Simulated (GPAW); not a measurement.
# TaN (Fm-3m) in GPAW: equation of state

Aim: energy against volume of TaN in PBE, for its equilibrium volume and stiffness.

Program: GPAW 26.7.0. These are calculated values, not measurements. Logs are shortened: lines on timing, memory, paths and dates and some standing lists are left out, and cuts for length are marked. The log counts tension as positive stress, the text compression.

## Step 1: The structure

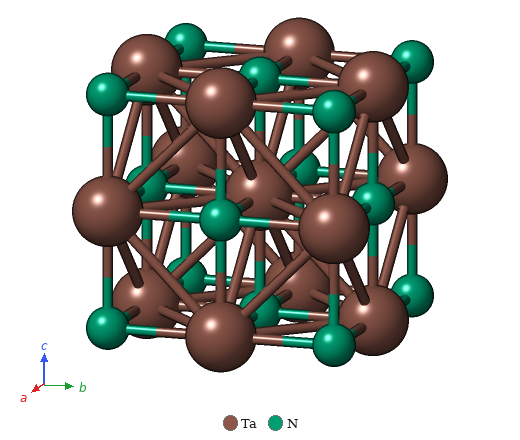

The structure, seen slightly off an axis (tantalum brown, nitrogen teal).

The cell comes from a database or a generator and needn't be the stable form of this composition.

## Step 2: Equation of state, PBE

run.py

```python
from ase import Atoms
from ase.eos import EquationOfState
from ase.io import Trajectory
from ase.units import GPa
from gpaw import GPAW, PW

atoms = Atoms(['Ta', 'N'],
              cell=[[0.0, 2.211323, 2.211323],
                    [2.211323, 0.0, 2.211323],
                    [2.211323, 2.211323, 0.0]],
              scaled_positions=[[0.5, 0.5, 0.5],
                                [0.0, 0.0, 0.0]],
              pbc=True)

traj = Trajectory('eos.traj', 'w')
volumes, energies = [], []
for x in [0.94, 0.96, 0.98, 1.0, 1.02, 1.04, 1.06]:
    a = atoms.copy()
    a.set_cell(atoms.cell * x**(1 / 3), scale_atoms=True)
    calc = GPAW(mode=PW(800),
                xc='PBE',
                kpts={'size': (10, 10, 10), 'gamma': True},
                occupations={'name': 'fermi-dirac', 'width': 0.05},
                nbands=19,
                convergence={'density': 1e-05, 'energy': 1e-05},
                maxiter=150,
                txt=f'eos-{x:.2f}.txt')
    a.calc = calc
    energies.append(a.get_potential_energy(force_consistent=True))
    volumes.append(a.get_volume())
    p = -a.get_stress()[:3].mean() / GPa
    calc.write(f'eos-{x:.2f}.gpw')
    traj.write(a)
    print(f'{x:.2f} {volumes[-1]:10.4f} A^3 {energies[-1]:14.6f} eV {p:9.3f} GPa', flush=True)

v0, e0, B = EquationOfState(volumes, energies, eos='birchmurnaghan').fit()
print(f'V0 = {v0:.4f} A^3, E0 = {e0:.6f} eV, B0 = {B / GPa:.2f} GPa')
```

Potentials or basis: GPAW PAW data sets (gpaw-data 1.2.1), pw.

Launch:

```
OMP_NUM_THREADS=1 python run.py
```

Log:

```text
__  _  _
 | _ |_)|_||  |
 |__||  | ||/\| - 26.7.0

Input parameters:
  mode=PW(ecut=800.0),
  convergence={'density': 1e-05, 'energy': 1e-05},
  kpts=MonkhorstPack(size=(10, 10, 10), gamma=True),
  maxiter=150,
  nbands=19,
  occupations=Occupations(name='fermi-dirac', width=0.05),
  xc=XC(name='PBE')

Diagonalizing LCAO Hamiltonian
Converting LCAO to pw mode

              Ta

       N

Atoms  # Å, Bohr magnetons
|   | symbol |        x |        y |        z |    initial magnetic moments |
|---|--------|----------|----------|----------|-----------------------------|
| 0 |     Ta | 2.166181 | 2.166181 | 2.166181 | ( 0.0000,  0.0000,  0.0000) |
| 1 |      N | 0.000000 | 0.000000 | 0.000000 | ( 0.0000,  0.0000,  0.0000) |

Unit cell  # Å
| periodic |        x |        y |        z |  lengths |    angles |
|----------|----------|----------|----------|----------|-----------|
|      yes | 0.000000 | 2.166181 | 2.166181 | 3.063443 | 60.000000 |
|      yes | 2.166181 | 0.000000 | 2.166181 | 3.063443 | 60.000000 |
|      yes | 2.166181 | 2.166181 | 0.000000 | 3.063443 | 60.000000 |

Number of symmetries: 48
Symmetry operations  # r_c * U_cc + t_c -> r_c
|    | kind |            matrix            |
|----|------|------------------------------|
|  0 |  σ   |  1, 0, 0,  1, 0,-1,  1,-1, 0 |
|  1 |  C2  |  1, 0, 0,  1,-1, 0,  1, 0,-1 |
|  2 |  E   |  1, 0, 0,  0, 1, 0,  0, 0, 1 |
|  3 |  σ   |  1, 0, 0,  0, 0, 1,  0, 1, 0 |
|  4 |  C4  |  1, 0,-1,  1, 0, 0,  1,-1, 0 |
|  5 |  S6  |  1, 0,-1,  1,-1, 0,  1, 0, 0 |
|  6 |  σ   |  1, 0,-1,  0, 1,-1,  0, 0,-1 |
|  7 |  C3  |  1, 0,-1,  0, 0,-1,  0, 1,-1 |
|  8 |  S6  |  1,-1, 0,  1, 0, 0,  1, 0,-1 |
|  9 |  C4  |  1,-1, 0,  1, 0,-1,  1, 0, 0 |
| 10 |  C3  |  1,-1, 0,  0,-1, 1,  0,-1, 0 |
| 11 |  σ   |  1,-1, 0,  0,-1, 0,  0,-1, 1 |
| 12 |  σ   |  0, 1, 0,  1, 0, 0,  0, 0, 1 |
| 13 |  C4  |  0, 1, 0,  0, 1,-1, -1, 1, 0 |
| 14 |  C3  |  0, 1, 0,  0, 0, 1,  1, 0, 0 |
| 15 |  S6  |  0, 1, 0, -1, 1, 0,  0, 1,-1 |
| 16 |  C2  |  0, 1,-1,  1, 0,-1,  0, 0,-1 |
| 17 |  σ   |  0, 1,-1,  0, 1, 0, -1, 1, 0 |
| 18 |  S4  |  0, 1,-1,  0, 0,-1,  1, 0,-1 |
| 19 |  C4  |  0, 1,-1, -1, 1, 0,  0, 1, 0 |
| 20 |  C3  |  0, 0, 1,  1, 0, 0,  0, 1, 0 |
| 21 |  σ   |  0, 0, 1,  0, 1, 0,  1, 0, 0 |
| 22 |  S6  |  0, 0, 1,  0,-1, 1, -1, 0, 1 |
| 23 |  C4  |  0, 0, 1, -1, 0, 1,  0,-1, 1 |
| 24 |  S4  |  0, 0,-1,  1, 0,-1,  0, 1,-1 |
| 25 |  C3  |  0, 0,-1,  0, 1,-1,  1, 0,-1 |
| 26 |  C2  |  0, 0,-1,  0,-1, 0, -1, 0, 0 |
| 27 |  S6  |  0, 0,-1, -1, 0, 0,  0,-1, 0 |
| 28 |  S4  |  0,-1, 1,  1,-1, 0,  0,-1, 0 |
| 29 |  C4  |  0,-1, 1,  0, 0, 1, -1, 0, 1 |
| 30 |  C2  |  0,-1, 1,  0,-1, 0,  1,-1, 0 |
| 31 |  σ   |  0,-1, 1, -1, 0, 1,  0, 0, 1 |
| 32 |  C3  |  0,-1, 0,  1,-1, 0,  0,-1, 1 |
| 33 |  S6  |  0,-1, 0,  0, 0,-1, -1, 0, 0 |
| 34 |  S4  |  0,-1, 0,  0,-1, 1,  1,-1, 0 |
| 35 |  C2  |  0,-1, 0, -1, 0, 0,  0, 0,-1 |
| 36 |  C2  | -1, 1, 0,  0, 1, 0,  0, 1,-1 |
| 37 |  S6  | -1, 1, 0,  0, 1,-1,  0, 1, 0 |
| 38 |  S4  | -1, 1, 0, -1, 0, 1, -1, 0, 0 |
| 39 |  C3  | -1, 1, 0, -1, 0, 0, -1, 0, 1 |
| 40 |  S6  | -1, 0, 1,  0, 0, 1,  0,-1, 1 |
| 41 |  C2  | -1, 0, 1,  0,-1, 1,  0, 0, 1 |
| 42 |  C3  | -1, 0, 1, -1, 1, 0, -1, 0, 0 |
| 43 |  S4  | -1, 0, 1, -1, 0, 0, -1, 1, 0 |
| 44 |  C2  | -1, 0, 0,  0, 0,-1,  0,-1, 0 |
| 45 |  i   | -1, 0, 0,  0,-1, 0,  0, 0,-1 |
| 46 |  σ   | -1, 0, 0, -1, 1, 0, -1, 0, 1 |
| 47 |  C2  | -1, 0, 0, -1, 0, 1, -1, 1, 0 |

BZ-sampling:
  Number of BZ points: 1000
  Number of IBZ points: 47

  Monkhorst-Pack size: [10, 10, 10]
  Monkhorst-Pack shift: [0.05, 0.05, 0.05]

K-points  # in reciprocal-cell coordinates
|     |                                coordinates |     weight |
|-----|--------------------------------------------|------------|
|   0 | (  0.00000000,   0.00000000,   0.00000000) | 0.00100000 |
|   1 | (  0.10000000,   0.10000000,   0.00000000) | 0.00600000 |
|   2 | (  0.10000000,   0.10000000,   0.10000000) | 0.00800000 |
|   3 | (  0.20000000,   0.10000000,   0.10000000) | 0.01200000 |
|   4 | (  0.20000000,   0.20000000,   0.00000000) | 0.00600000 |
|   5 | (  0.20000000,   0.20000000,   0.10000000) | 0.02400000 |
|   6 | (  0.20000000,   0.20000000,   0.20000000) | 0.00800000 |
|   7 | (  0.30000000,   0.20000000,   0.10000000) | 0.02400000 |
|   8 | (  0.30000000,   0.20000000,   0.20000000) | 0.02400000 |
|   9 | (  0.30000000,   0.30000000,   0.00000000) | 0.00600000 |
| ... |                                            |            |
|  46 | (  0.50000000,   0.50000000,   0.50000000) | 0.00400000 |

Plane wave coefficients: 1056
Cutoff: 800.0 eV

Spin-components: 1 (collinear spins)
Bands:           19
Projectors:      11
Spin-degeneracy: 2
Datatype:        complex128

Parallelization:
  kpt:    1
  domain: 1
  band:   1

Density:
  Valence electrons: 18.0
  Components: 1
  Grid points: [20 20 20]
  Charge: 0.0  # |e|

Potential:
  Grid points: [20 20 20]

species:
  Ta:
    name:    Tantalum
    Z:       73.0
    valence: 13
    core:    60
    charge:  0.0  # [|e|]
    compensation charges:
      type: gauss
      rc: 0.42  # [Å]
      lmax: 2
    cutoffs:
      filter: 2.36  # [Å]
      core: 3.45  # [Å]
    projectors
    | kind |    occ | energy [eV] | rcut [Å] |
    |------|--------|-------------|----------|
    |   5s |  2.000 |     -72.790 |    1.365 |
    |   6s |  2.000 |      -5.429 |    1.365 |
    |   5p |  6.000 |     -39.427 |    1.349 |
    |   6p |  0.000 |      -1.396 |    1.349 |
    |   5d |  3.000 |      -3.603 |    1.307 |
    |    d |        |      23.609 |    1.307 |

    Using partial waves for Ta as LCAO basis

  N:
    name:    Nitrogen
    Z:       7.0
    valence: 5
    core:    2
    charge:  0.0  # [|e|]
    compensation charges:
      type: gauss
      rc: 0.18  # [Å]
      lmax: 2
    cutoffs:
      filter: 1.11  # [Å]
      core: 0.96  # [Å]
    projectors
    | kind |    occ | energy [eV] | rcut [Å] |
    |------|--------|-------------|----------|
    |   2s |  2.000 |     -18.583 |    0.603 |
    |   2p |  3.000 |      -7.089 |    0.529 |
    |    s |        |       8.629 |    0.603 |
    |    p |        |      20.123 |    0.529 |
    |    d |        |       0.000 |    0.577 |

    Using partial waves for N as LCAO basis

Reference energy: -425654.162905  # eV

eigensolver:
  PPCG
  Converge bands: occupied
  niter=2

density mixing:
  MSR1-Mixer
  Pratt-step length: 0.05
  Maximum mixing coefficient: 0.75
  Old densities: 10
  SVD Regularization: 0.005
  Good broyden scale: 1.0
  Trust region scale: 1.0
  Backstep threshold: 4.0
  History deletion threshold: 6.0
  Fourier metric: weight=20.0, sigma=0.015

occupation numbers:
  Fermi-Dirac:
    width: 0.0500  # eV

poisson solver:
  ecut: 6400.0  # eV

xc functional:
  name: PBE with 2 nearest neighbor stencil

convergence criteria:
- Maximum integral of absolute [dens]ity change: 1e-05 electrons / valence electron
- Maximum [total energy] change in last 3 cyles: 1e-05 eV / valence electron
- Maximum integral of absolute [eigenst]ate change: 4e-08 eV^2 / valence electron
maximum number of iterations: 150

SCF iterations
|iter     | |      energy | eigst |  dens |
|---------|-|-------------|-------|-------|
|iter:   1| |  -21.662696 | +0.28 |       |
|iter:   2| |  -21.141533 | -2.44 | -0.95 |
|iter:   3| |  -19.900408 | -1.52 | -1.02 |
|iter:   4| |  -19.909907 | -3.27 | -1.73 |
|iter:   5| |  -19.918181 | -3.54 | -1.95 |
|iter:   6| |  -19.918150 | -5.47 | -3.03 |
|iter:   7| |  -19.918155c| -7.08 | -3.71 |
|iter:   8| |  -19.918156c| -7.59c| -4.21 |
|iter:   9| |  -19.918156c| -8.87c| -5.28c|

Converged in 9 steps
Energy contributions relative to reference atoms: (reference = -425654.162905)

Energy contributions:
  Kinetic:          27.666635
  Coulomb:         -26.379630
  Zero:             -0.048096
  External:          0.000000
  Xc:              -21.154359
  Entropy:          -0.005414
  Spinorbit:         0.000000
  ----------------------------
  Free energy:     -19.920863
  Extrapolated:    -19.918156

dipole moment: (-10.743262, -10.743262, -10.743262)  # |e|*Ang

Fermi level: 16.368
Eigenvalues  # (at kpt = [0.000, 0.000, 0.000])
| band index |      eig [eV] | occ [0-2] |
|------------|---------------|-----------|
|          0 |       -52.953 |     2.000 |
|        ... |               |           |
|          3 |       -19.381 |     2.000 |
|          4 |        -2.820 |     2.000 |
|          5 |        12.393 |     2.000 |
|          6 |        12.393 |     2.000 |
|          7 |        12.393 |     2.000 |
|          8 |        14.121 |     2.000 |
[... 8 lines left out ...]
|         17 |        41.256 |     0.000 |
|         18 |        43.807 |     0.000 |

No gap
No difference between direct/indirect transitions

Stress tensor  # eV/Ang^3
|         x |         y |         z |
|-----------|-----------|-----------|
| -0.134985 | -0.000000 |  0.000000 |
| -0.000000 | -0.134985 |  0.000000 |
|  0.000000 |  0.000000 | -0.134985 |

# Writing to eos-0.94.gpw (mode='')
```

stdout:

```text
0.94    20.3289 A^3     -19.920863 eV    21.627 GPa
0.96    20.7615 A^3     -19.969385 eV    13.042 GPa
0.98    21.1940 A^3     -19.995693 eV     5.344 GPa
1.00    21.6265 A^3     -20.002335 eV    -1.557 GPa
1.02    22.0590 A^3     -19.991436 eV    -7.736 GPa
1.04    22.4916 A^3     -19.964441 eV   -13.280 GPa
1.06    22.9241 A^3     -19.923344 eV   -18.242 GPa
V0 = 21.5656 A^3, E0 = -20.002568 eV, B0 = 331.51 GPa
```

eos-0.96.txt:

```text
SCF iterations
|iter     | |      energy | eigst |  dens |
|---------|-|-------------|-------|-------|
|iter:   1| |  -21.696511 | +0.26 |       |
|iter:   2| |  -21.175698 | -2.45 | -0.95 |
|iter:   3| |  -19.950159 | -1.53 | -1.02 |
|iter:   4| |  -19.958682 | -3.25 | -1.72 |
|iter:   5| |  -19.966627 | -3.50 | -1.93 |
[... 32 lines left out ...]
|          7 |        12.080 |     2.000 |
|          8 |        13.809 |     2.000 |
[... 8 lines left out ...]
|         17 |        40.462 |     0.000 |
|         18 |        42.981 |     0.000 |

No gap
No difference between direct/indirect transitions

Stress tensor  # eV/Ang^3
|         x |         y |         z |
|-----------|-----------|-----------|
| -0.081400 | -0.000000 |  0.000000 |
| -0.000000 | -0.081400 | -0.000000 |
|  0.000000 | -0.000000 | -0.081400 |

# Writing to eos-0.96.gpw (mode='')
```

It took 2 min on 1 thread of AMD EPYC 7B13 (Zen 3), shared host; peak memory 0.24 GiB.

What came out:

| Item | Value |
| --- | --- |
| Equilibrium volume | 10.78 Å³/atom |
| Bulk modulus | 332 GPa |
| Pressure derivative of the bulk modulus | 4.5 |

Energy against volume, from the lowest point:
| volume (Å³/atom) | energy (meV/atom) |
| --- | --- |
| 10.164 | 40.74 |
| 10.381 | 16.48 |
| 10.597 | 3.32 |
| 10.813 | 0.00 |
| 11.030 | 5.45 |
| 11.246 | 18.95 |
| 11.462 | 39.50 |

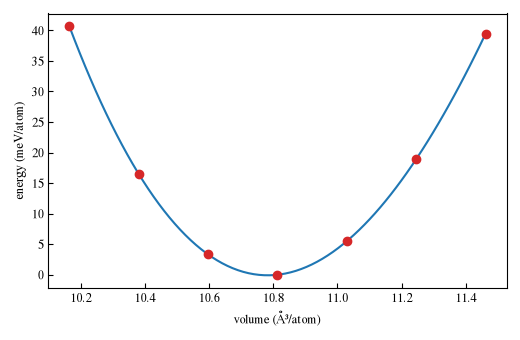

Energy against volume with the fitted curve.
